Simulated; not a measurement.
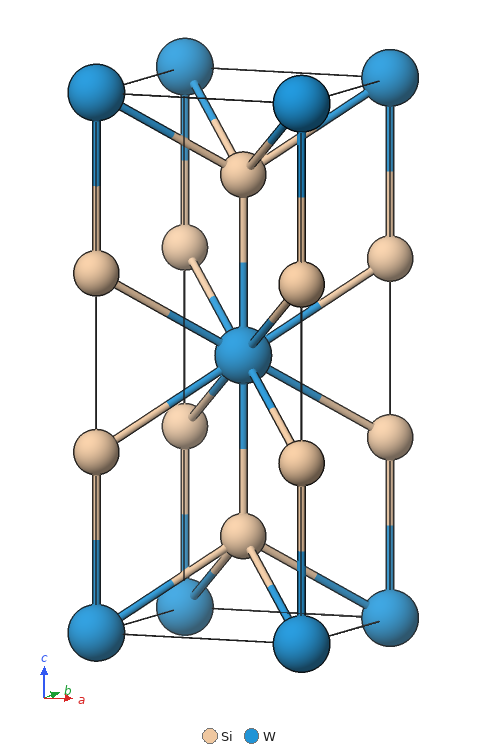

Ball-and-stick drawing of the structure, looking slightly off an axis. The lines enclose the conventional unit cell; boundary atoms appear with their images. Cell: a = 3.229 Å, b = 3.229 Å, c = 7.867 Å, α = 90.00°, β = 90.00°, γ = 90.00°.

- The structure is one of Si₂W.
- The atoms follow space group I4/mmm (No. 139); the Bravais lattice is body-centred tetragonal.
- One cell contains 4 Si, 2 W, 6 atoms in all.
- W bonds to ten Si at about 2.6 Å. Not all metal-metal contacts are counted.
- The bonds build a three-dimensional framework.

The starting point was a structure as deposited in the Crystallography Open Database. The geometry was optimised with the program, DFT PBE, scalar-relativistic, plane waves, PAW.

Run time: the PBE cell relaxation behind this (3 atoms in its input) took 52 s (wall time) on one thread of Intel Xeon 6975P-C (Granite Rapids), with a peak memory of 0.67 GiB. The host was shared, and the program was a development build.
